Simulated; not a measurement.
LaHg2: phonon calculation (part 2 of 3)

LaHg2 (3 atoms in the cell); DFT PBE, scalar-relativistic, plane waves, PAW, no spin polarisation; cutoff 420 eV, 8×8×10 k-mesh, Methfessel–Paxton smearing of 0.2 eV. The structure derives from an entry of the Crystallography Open Database. It belongs to a series of runs on one base structure; here: electron-phonon coupling, resistivity and closed forms of Tc.

Geometry of the input (Å; fractional positions):
```
5.0877  0.0000  0.0000
-2.5438  4.4061  0.0000
0.0000  0.0000  3.6159
La 0.0000  0.0000  0.0000
Hg 0.3333  0.6667  0.4995
Hg 0.6667  0.3333  0.5005
```

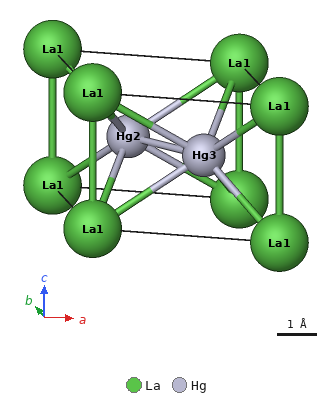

The input geometry (ball-and-stick view of the cell of the calculation, seen slightly off an axis; atoms are numbered from 1 in the order of the input). An atom can appear more than once, as a periodic image.

Log, continued
```
  k-point 0: bands = ["-101.2259", "-101.2259", "-101.2250", "-101.2250", "-101.2250", "-101.2250", "-101.2250", "-101.2250", "-101.2241", "-101.2241", "-101.2241", "-101.2240", "-101.2240", "-101.2240", "-101.2232", "-101.2231", "-49.6735", "-49.6735", "-49.6735", "-49.6732", "-49.6732", "-49.6732", "-49.6710", "-49.6710", "-49.6707", "-49.6707", "-49.6592", "-49.6592", "-49.6592", "-49.6590", "-49.6590", "-49.6590", "-49.6399", "-49.6399", "-49.6399", "-49.6396", "-49.6396", "-49.6396", "-49.6376", "-49.6351",
      "-49.6351", "-49.6351", "-49.6342", "-49.6326", "-49.6326", "-49.6326", "-49.6318", "-49.6318", "-49.6318", "-49.6301", "-49.6293", "-49.6293", "-49.6293", "-49.6280", "-49.6280", "-49.6278", "-49.6278", "-49.6269", "-49.6255", "-49.6255", "-49.6255", "-49.6253", "-49.6253", "-49.6253", "-19.1065", "-19.1029", "-19.1029", "-19.1029", "-19.0081", "-19.0063", "-19.0063", "-19.0063", "-3.3532", "-3.3176", "-3.3176", "-3.3176", "-2.9186", "-2.9186", "-2.9186", "-2.8291",
      "-2.8291", "-2.8291", "-2.8203", "-2.8203", "-2.7381", "-2.7381", "-2.7381", "-2.7075", "-2.7075", "-2.7075", "-2.6835", "-2.6835", "-2.3208", "-2.3208", "-2.3208", "-2.3177", "5.8233", "5.9973", "5.9973", "5.9973", "6.1213", "6.1213", "6.1213", "6.2200", "6.2200", "6.2200", "6.2263", "6.2263", "6.2263", "6.2579", "6.3124", "6.3124", "6.3124", "6.3490", "6.3490", "6.3663", "6.3663", "6.3663", "6.4766", "6.4766",
      "6.4766", "6.4842", "6.5029", "6.5029", "6.5029", "6.6296", "6.6296", "6.6720", "6.6720", "6.6720", "6.6796", "6.6796", "6.7660", "6.7660", "6.7704", "6.7704", "6.7704", "6.7764", "6.7764", "6.9260", "6.9260", "6.9260", "6.9729", "7.0005", "7.0005", "7.0191", "7.0191", "7.0191", "7.0579", "7.0579", "7.0579", "7.2232", "7.2232", "7.2232", "7.2506", "7.2506", "7.2506", "7.2710", "7.2710", "7.3455",
      "7.3455", "7.4519", "7.4519", "7.4519", "7.5219", "7.5219", "7.5219", "7.5472", "7.5472", "7.5472", "7.5780", "7.5780", "7.5780", "7.7314", "7.7573", "7.7573", "7.7573", "8.8770", "8.8770", "8.8770", "8.9204", "8.9204", "8.9204", "9.2129", "9.4452", "9.4452", "9.4452", "11.2652", "11.2652", "11.2652", "11.3497", "12.5967", "12.5967", "12.5967", "13.0576", "13.0576", "13.3142", "13.3142", "13.3142", "13.3630",
      "13.5579", "13.5579", "13.5579", "13.8072", "13.8590", "13.8590", "13.8590", "13.9609", "13.9609", "13.9609", "14.7564", "14.7564", "14.9595", "14.9595", "15.2676", "15.4192", "15.4192", "15.4306", "15.4306", "15.4306", "15.4446", "15.4446", "15.4446", "15.4787", "15.4787", "15.4787", "15.4864", "15.5611", "15.5611", "15.5611", "15.6082", "15.6082", "15.6082", "15.6233", "15.6233", "15.6233", "15.6292", "15.6468", "15.6468", "15.6468",
      "15.6577", "15.6838", "15.7061", "15.7061", "15.7061", "15.7086", "15.7159", "15.7159"]
  k-point 1: bands = ["-101.2259", "-101.2259", "-101.2250", "-101.2250", "-101.2250", "-101.2250", "-101.2250", "-101.2250", "-101.2241", "-101.2241", "-101.2241", "-101.2240", "-101.2240", "-101.2240", "-101.2232", "-101.2231", "-49.6735", "-49.6735", "-49.6735", "-49.6733", "-49.6733", "-49.6733", "-49.6710", "-49.6710", "-49.6708", "-49.6708", "-49.6592", "-49.6592", "-49.6592", "-49.6590", "-49.6590", "-49.6590", "-49.6398", "-49.6398", "-49.6398", "-49.6397", "-49.6397", "-49.6397", "-49.6373", "-49.6348",
      "-49.6348", "-49.6348", "-49.6345", "-49.6323", "-49.6323", "-49.6323", "-49.6321", "-49.6321", "-49.6321", "-49.6298", "-49.6296", "-49.6296", "-49.6296", "-49.6280", "-49.6280", "-49.6278", "-49.6278", "-49.6272", "-49.6255", "-49.6255", "-49.6255", "-49.6253", "-49.6253", "-49.6253", "-19.0972", "-19.0938", "-19.0938", "-19.0938", "-19.0176", "-19.0157", "-19.0157", "-19.0157", "-3.2640", "-3.2310", "-3.2310", "-3.2310", "-2.9019", "-2.9019", "-2.9019", "-2.8177",
      "-2.8177", "-2.8177", "-2.8076", "-2.8076", "-2.7559", "-2.7559", "-2.7559", "-2.7193", "-2.7193", "-2.7193", "-2.6969", "-2.6969", "-2.4283", "-2.4261", "-2.4261", "-2.4261", "5.8879", "6.0114", "6.0114", "6.0114", "6.1110", "6.1110", "6.1110", "6.2145", "6.2145", "6.2145", "6.2221", "6.2221", "6.2221", "6.2294", "6.3249", "6.3249", "6.3249", "6.3723", "6.3723", "6.3723", "6.3828", "6.3828", "6.5011", "6.5011",
      "6.5011", "6.5343", "6.5343", "6.5343", "6.6183", "6.6245", "6.6245", "6.6566", "6.6566", "6.6566", "6.6781", "6.6781", "6.7410", "6.7410", "6.7877", "6.7877", "6.8111", "6.8111", "6.8111", "6.9081", "6.9081", "6.9081", "6.9770", "6.9770", "7.0360", "7.0360", "7.0360", "7.0410", "7.1097", "7.1097", "7.1097", "7.2171", "7.2171", "7.2171", "7.2676", "7.2676", "7.2676", "7.2797", "7.2797", "7.3404",
      "7.3404", "7.4270", "7.4270", "7.4270", "7.4776", "7.4776", "7.4776", "7.5324", "7.5324", "7.5324", "7.5743", "7.5743", "7.5743", "7.6545", "7.7065", "7.7065", "7.7065", "8.6281", "8.9290", "8.9290", "8.9290", "9.0291", "9.0291", "9.0291", "9.3237", "9.3237", "9.3237", "10.7868", "10.7868", "10.7868", "12.1298", "12.7097", "12.7097", "12.7097", "13.2092", "13.2092", "13.4406", "13.8075", "13.8075", "13.8075",
      "13.8127", "13.8127", "13.8127", "13.9299", "13.9299", "13.9299", "14.0490", "14.0850", "14.0850", "14.0850", "14.7318", "14.7596", "14.7596", "14.8635", "14.8635", "15.3616", "15.3616", "15.3616", "15.4033", "15.4033", "15.4321", "15.4321", "15.4321", "15.4541", "15.4990", "15.4990", "15.4990", "15.5691", "15.5691", "15.5691", "15.5833", "15.6139", "15.6139", "15.6139", "15.6191", "15.6191", "15.6191", "15.6194", "15.6194", "15.6194",
      "15.6613", "15.6613", "15.6613", "15.6800", "15.6800", "15.6800", "15.6861", "15.6925"]
  k-point 2: bands = ["-101.2259", "-101.2259", "-101.2250", "-101.2250", "-101.2250", "-101.2250", "-101.2250", "-101.2250", "-101.2241", "-101.2241", "-101.2241", "-101.2241", "-101.2241", "-101.2241", "-101.2231", "-101.2231", "-49.6734", "-49.6734", "-49.6734", "-49.6733", "-49.6733", "-49.6733", "-49.6709", "-49.6709", "-49.6708", "-49.6708", "-49.6591", "-49.6591", "-49.6591", "-49.6590", "-49.6590", "-49.6590", "-49.6398", "-49.6398", "-49.6398", "-49.6397", "-49.6397", "-49.6397", "-49.6365", "-49.6354",
      "-49.6340", "-49.6340", "-49.6340", "-49.6329", "-49.6329", "-49.6329", "-49.6315", "-49.6315", "-49.6315", "-49.6305", "-49.6305", "-49.6305", "-49.6290", "-49.6280", "-49.6280", "-49.6280", "-49.6279", "-49.6279", "-49.6254", "-49.6254", "-49.6254", "-49.6254", "-49.6254", "-49.6254", "-19.0729", "-19.0699", "-19.0699", "-19.0699", "-19.0425", "-19.0401", "-19.0401", "-19.0401", "-3.0222", "-2.9967", "-2.9967", "-2.9967", "-2.8576", "-2.8576", "-2.8576", "-2.8018",
      "-2.8018", "-2.8018", "-2.7877", "-2.7877", "-2.7877", "-2.7739", "-2.7739", "-2.7501", "-2.7501", "-2.7501", "-2.7316", "-2.7316", "-2.7041", "-2.6902", "-2.6902", "-2.6902", "6.0226", "6.0453", "6.0453", "6.0453", "6.0829", "6.0829", "6.0829", "6.1472", "6.2093", "6.2093", "6.2093", "6.2135", "6.2135", "6.2135", "6.3524", "6.3524", "6.3524", "6.3726", "6.3726", "6.3726", "6.4728", "6.4728", "6.5563", "6.5563",
      "6.5563", "6.5786", "6.5786", "6.6143", "6.6143", "6.6143", "6.6210", "6.6210", "6.6210", "6.6759", "6.6759", "6.6860", "6.6860", "6.7380", "6.7380", "6.7380", "6.8450", "6.8450", "6.9170", "6.9170", "7.0408", "7.0585", "7.0585", "7.0585", "7.0802", "7.0802", "7.0802", "7.1310", "7.1310", "7.1310", "7.2234", "7.2913", "7.2913", "7.2913", "7.3011", "7.3011", "7.3134", "7.3134", "7.3134", "7.3245",
      "7.3245", "7.3292", "7.3292", "7.3292", "7.3730", "7.3730", "7.3730", "7.4577", "7.5483", "7.5483", "7.5483", "7.5492", "7.5492", "7.5492", "7.5640", "7.5640", "7.5640", "7.7442", "8.9750", "8.9750", "8.9750", "9.1080", "9.1080", "9.1080", "9.4400", "9.4400", "9.4400", "10.0475", "10.0475", "10.0475", "13.0212", "13.0212", "13.0212", "13.4416", "13.4416", "13.4416", "13.5353", "13.6308", "13.6308", "13.6834",
      "14.1150", "14.2206", "14.2206", "14.4516", "14.4516", "14.4516", "14.4787", "14.5923", "14.5923", "14.5923", "14.8115", "14.8115", "14.8115", "15.0871", "15.0871", "15.0871", "15.1211", "15.1211", "15.2062", "15.3105", "15.3281", "15.3281", "15.3327", "15.3327", "15.3327", "15.5295", "15.5295", "15.5295", "15.5499", "15.5499", "15.5499", "15.5895", "15.5895", "15.5895", "15.5934", "15.5934", "15.5934", "15.5980", "15.5980", "15.5980",
      "15.6003", "15.6003", "15.6003", "15.6351", "15.6351", "15.6351", "15.6366", "15.6366"]
  k-point 13: bands = ["-101.2256", "-101.2256", "-101.2253", "-101.2253", "-101.2253", "-101.2253", "-101.2247", "-101.2247", "-101.2243", "-101.2243", "-101.2237", "-101.2237", "-101.2237", "-101.2237", "-101.2234", "-101.2234", "-49.6745", "-49.6744", "-49.6730", "-49.6730", "-49.6730", "-49.6730", "-49.6720", "-49.6719", "-49.6671", "-49.6670", "-49.6626", "-49.6626", "-49.6626", "-49.6626", "-49.6531", "-49.6530", "-49.6458", "-49.6457", "-49.6362", "-49.6362", "-49.6362", "-49.6362", "-49.6357", "-49.6349",
      "-49.6349", "-49.6347", "-49.6338", "-49.6338", "-49.6332", "-49.6322", "-49.6322", "-49.6318", "-49.6317", "-49.6312", "-49.6306", "-49.6306", "-49.6297", "-49.6296", "-49.6296", "-49.6287", "-49.6268", "-49.6268", "-49.6258", "-49.6258", "-49.6257", "-49.6257", "-49.6243", "-49.6243", "-19.0717", "-19.0707", "-19.0707", "-19.0696", "-19.0415", "-19.0407", "-19.0407", "-19.0398", "-3.0122", "-3.0034", "-3.0034", "-2.9948", "-2.8397", "-2.8335", "-2.8335", "-2.8149",
      "-2.8078", "-2.7895", "-2.7889", "-2.7889", "-2.7808", "-2.7808", "-2.7808", "-2.7711", "-2.7585", "-2.7490", "-2.7489", "-2.7400", "-2.6971", "-2.6928", "-2.6928", "-2.6892", "5.9968", "6.0372", "6.0467", "6.0468", "6.0700", "6.0756", "6.0758", "6.0838", "6.2912", "6.3010", "6.3015", "6.3103", "6.3108", "6.3153", "6.3365", "6.3431", "6.3457", "6.3460", "6.3804", "6.3810", "6.3879", "6.3993", "6.4081", "6.4138",
      "6.4251", "6.4949", "6.4955", "6.5157", "6.5464", "6.5892", "6.5896", "6.6079", "6.6126", "6.6745", "6.6745", "6.6948", "6.7418", "6.7420", "6.8311", "6.8698", "6.9579", "6.9904", "7.0391", "7.0586", "7.0588", "7.0743", "7.0765", "7.0820", "7.1193", "7.1213", "7.1220", "7.1269", "7.1558", "7.1976", "7.2024", "7.2109", "7.2116", "7.2155", "7.2882", "7.2883", "7.2949", "7.3108", "7.3123", "7.3220",
      "7.3220", "7.3229", "7.3484", "7.3494", "7.3597", "7.3777", "7.3779", "7.3825", "7.4322", "7.4693", "7.5386", "7.5389", "7.5822", "7.5822", "7.5828", "7.8576", "7.8683", "8.0903", "8.0904", "8.1491", "8.5613", "8.5614", "9.1215", "9.2557", "9.4596", "9.6692", "10.5845", "10.5858", "10.8821", "10.8835", "11.5279", "11.9101", "12.6524", "13.1725", "13.1736", "13.2433", "13.2446", "13.3187", "13.3374", "13.4558",
      "14.2447", "14.3823", "14.3856", "14.3970", "14.4655", "14.5645", "14.6280", "14.6285", "14.8131", "14.8335", "14.8338", "14.8394", "14.9604", "14.9728", "14.9763", "15.0936", "15.0969", "15.1562", "15.3080", "15.3235", "15.3264", "15.3266", "15.3441", "15.3452", "15.4682", "15.4992", "15.5064", "15.5232", "15.5234", "15.5379", "15.5703", "15.5704", "15.5728", "15.5734", "15.6022", "15.6223", "15.6335", "15.6337", "15.6356", "15.6357",
      "15.6368", "15.6369", "15.6530", "15.6577", "15.6579", "15.6613", "15.6648", "15.6740"]
--- Phonons: 3 displaced members + reference (amplitude 0.0025 Å, Σ member SCF iterations 21) ---
  symmetry images taken by strict's conditions (phonons.symmetry_images: auto; settled by the scattering of the electrons by the phonons, which is asked for)
  ASR residual: 2.111e-4 → 0.000e0 eV/Å²; symmetrization residual: 6.258e-5 eV/Å²
  largest component of a force at the reference: 2.3e-3 eV/Å
  ASR residual per site (eV/Å²): 2.11e-4 8.07e-5 8.07e-5
  Γ frequencies (cm⁻¹): 0.00 0.00 0.00 41.97 75.18 87.40 87.40 108.51 108.51
  density of states and harmonic sums: on the 14×14×18 q-mesh, interpolated from the force constants of a 2×2×2 supercell (no non-analytic term)
  largest difference from the sums on the solved wave vectors: F 1.08e-1 eV, S 1.40e-4 and C_V 3.22e-5 eV/K
  zero-point energy: 0.038213 eV/cell   skipped modes (ω ≤ 0): 3   left out of the sums: 9.45e-5 of the cell's modes: C_V's classical limit lies that fraction below 3 k_B per atom; for a crystal, a wire or a layer, F and S can be off by more, and a phonons.interpolated_qmesh denser along its periods is the remedy for the sampling
```

Run time: the PBE phonon run behind this needed 4.6 min of wall time on 8 threads of Intel Xeon Platinum 8259CL (Skylake/Cascade Lake), with a peak memory of 7.8 GiB. Launch command: `dft run input.yaml --threads 8 --pin off --max-ram 15360MiB --backend cpu --events-out ev --progress --plain --runs-dir out`. The host was shared, so the time is rough. The program was a development build.
